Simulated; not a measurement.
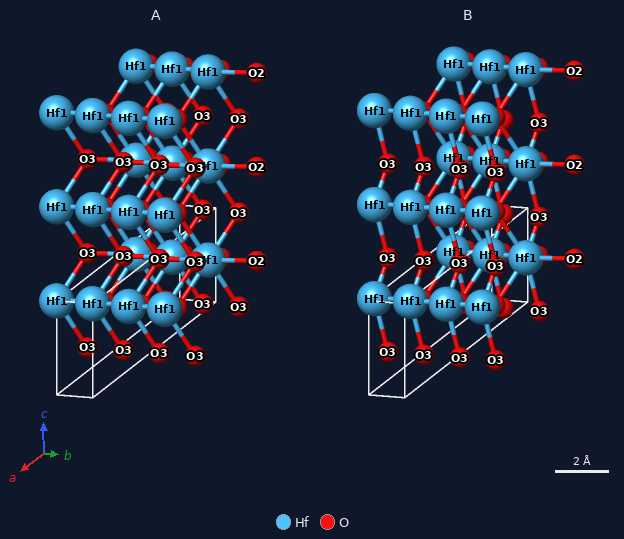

Two geometries of crystalline HfO$_{2}$ (set up in P1), drawn at one scale. One is the start of a relaxation, the other its converged end. A ball-and-stick model of the conventional cell (2 times the calculation's cell), repeated 1 × 3 × 3 with one cell outlined, seen from a free direction. Lengths and directions refer to the drawn axes.

These are results of DFT r2SCAN, scalar-relativistic, plane waves, PAW, not measurements. Set-up: plane-wave cutoff 500 eV; k-point mesh 8 × 8 × 8; occupations gaussian; smearing width 0.05 eV; no spin polarisation; cell and atoms relaxed; force threshold 0.01 eV/Å; at most 80 steps.

> Which one is relaxed?

Structure A is the relaxed one. The atom that moves furthest is O3 (0.50 Å along [−2 0 −1]). Largest moves by element: O 0.50 Å, Hf 0.25 Å. The cell doesn't change. Among the contacts that change: O2–O3 1.836 → 2.529 Å, Hf1–O3 1.642 → 2.190 Å, Hf1–O3 (another image) 2.675 → 2.190 Å, Hf1–O3 (another image) 2.105 → 2.190 Å. New near contacts form: Hf1–O3 (2.67 → 2.19 Å), Hf1–O3 (2.68 → 2.19 Å). Among the angles between lasting bonds that change: Hf1–O3–Hf1 145.0° → 109.5°, O3–Hf1–O3 145.0° → 109.5°, O2–Hf1–O3 160.0° → 180.0°. The space group (tolerance 0.01 Å) goes from Cm (No. 8) to Fm-3m (No. 225). Over 6 accepted moves (8 points after the start) the energy falls by 1647 meV per atom. The largest force component goes from 13 to under 0.0001 eV/Å. The pressure goes from 61.65 to 0.00 GPa. At 2 points the geometry stayed and the basis and grid were re-selected for the new cell (energy shift of less than 0.05 meV per atom at most each time).

The r2SCAN cell relaxation behind this (3 atoms in its input) took 8.8 min of wall time on one thread of AMD EPYC (Zen 3), with a peak memory of 0.65 GiB. Launch command: `dft run input.yaml --threads 1 --pin off --max-ram 2560MiB --backend cpu --events-out ev --progress --plain --runs-dir out`. The host was shared, and the program was a development build.
